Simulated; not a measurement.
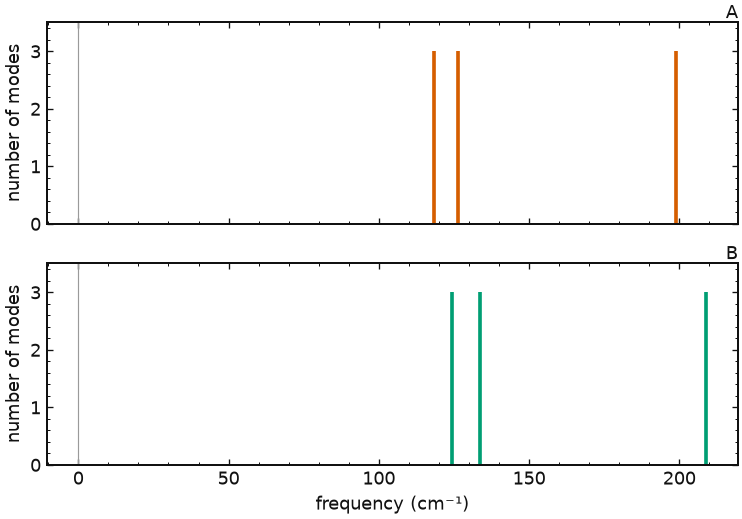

The figure compares two calculations of the zone-centre optical phonon frequencies (the three acoustic modes are left out). The first is for AgPt₃, space group Pm-3m (No. 221).

Structure:
```
Ag Pt
1.0
     3.91322    0.00000    0.00000
     0.00000    3.91322    0.00000
     0.00000    0.00000    3.91322
Ag Pt
1 3
Direct
  0.00000 0.00000 0.00000
  0.00000 0.50000 0.50000
  0.50000 0.00000 0.50000
  0.50000 0.50000 0.00000
```

Computed with an electronic-structure code: harmonic phonon frequencies at the zone centre with atoms at rest in the given cell, without the long-range term of polar modes, the three translations left out, imaginary frequencies are negative; plane waves with PAW datasets, Γ-centred k mesh. Level: LDA, no spin polarisation.

- wave cutoff: 420 eV
- k mesh: 12×12×12
- occupations: Fermi–Dirac
- smearing width: 0.15 eV
- pressure: 0 GPa
- phonon method: linear response

In the second, the cell is expanded by 2.0 % in volume, to 15.28 Å³/atom.

**Which of A and B is the second calculation, and what did the change do?**

A. The highest mode falls from 209.0 to 198.9 cm⁻¹ (−4.8 %) and the lowest optical mode falls from 124.5 to 118.5 cm⁻¹ (−4.8 %). The shift of the highest mode amounts to a Grüneisen parameter of 2.50.

For both, limits of the calculation: metal sensitive to the k mesh.

Two timed runs behind this (LDA phonon) took 12 min of wall time each, on one thread of Arm Neoverse V1 or Intel Xeon Platinum 8259CL (Skylake/Cascade Lake). Launch command: `dft run input.yaml --threads 1 --pin off --max-ram 3072MiB --backend cpu --events-out ev --progress --plain --runs-dir out`. The hosts were shared, so the times are rough. The program was a development build.
